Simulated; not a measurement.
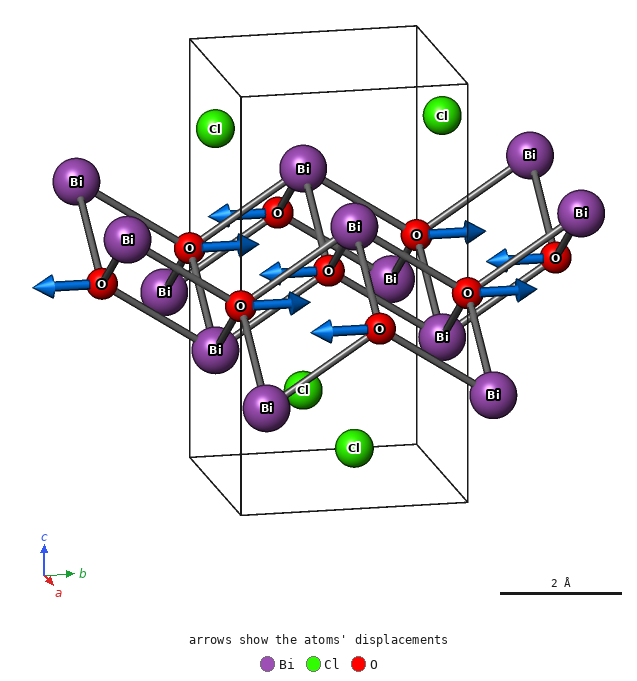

One vibrational mode of solid BiClO at the zone centre. The blue arrows are the displacements of the atoms (eigenvector over the root of the mass), of arbitrary overall length and sign. Style: ball-and-stick. Shown: the cell of the calculation, slightly off an axis. Only the shorter bonds are drawn.

All numbers below come from an electronic-structure code, DFT LDA, scalar-relativistic, plane waves, PAW. Set-up: plane-wave cutoff 420 eV; k-point mesh 6 × 6 × 4; occupations fixed; no spin polarisation.

Frequencies are those without the non-analytic (LO–TO) term.

Give the symmetry, activity and frequency of this mode.

This is the E_g mode (doubly degenerate; one member of the set is drawn) at 453 cm⁻¹, optical level 9 of 10, counted from below, Raman-active by symmetry. The Bi and Cl atoms hardly move; atoms of one kind move against one another, with no net shift of their sublattice; it stretches short Bi–O bonds (2.30 Å).

Time and hardware: the LDA phonon run behind this took 18 min on 2 threads of Intel Xeon at 2.5 GHz (Skylake/Cascade Lake), with a peak memory of 1.5 GiB. The host was shared, so the time is rough. The program was a development build.
